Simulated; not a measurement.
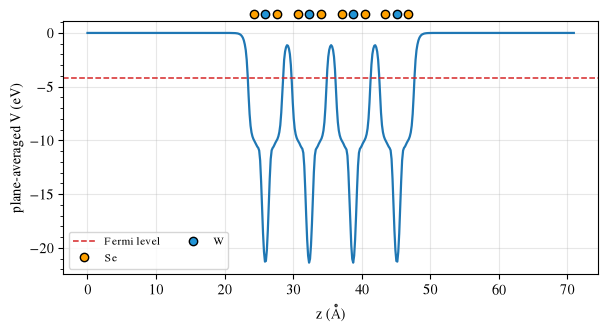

Figure 1: WSe2 (slab). Plane average of the electrostatic potential energy of an electron across the slab. Circles mark the heights of the atoms.

Theory: DFT PBE+D3(BJ), scalar-relativistic, plane waves, PAW.

```
CELL_PARAMETERS angstrom
3.28066 0.00000 0.00000
-1.64033 2.84113 0.00000
0.00000 0.00000 71.10309
ATOMIC_POSITIONS crystal
Se 0.33333 0.66667 0.34133
W 0.66667 0.33333 0.36504
Se 0.33333 0.66667 0.38874
Se 0.66667 0.33333 0.43135
W 0.33333 0.66667 0.45503
Se 0.66667 0.33333 0.47871
Se 0.33333 0.66667 0.52129
W 0.66667 0.33333 0.54497
Se 0.33333 0.66667 0.56865
Se 0.66667 0.33333 0.61126
W 0.33333 0.66667 0.63496
Se 0.66667 0.33333 0.65867
```

> How far above the Fermi level of the calculation is the vacuum level?

4.2 eV. The slab has a gap, so where the Fermi level lies in it, or at its edge, is a convention, and this isn't a work function in the metallic sense.

> How thick is the slab, and how wide the vacuum?

The outermost nuclei are 22.6 Å apart, in 12 atomic planes; the rest of the cell's height, 48.5 Å, is vacuum.

A run of the PBE+D3(BJ) cell relaxation behind this (12 atoms in its input) took 38 s on 8 threads of Intel Xeon 6975P-C (Granite Rapids), with a peak memory of 3.2 GiB. The host was shared with other jobs. The program was a development build.
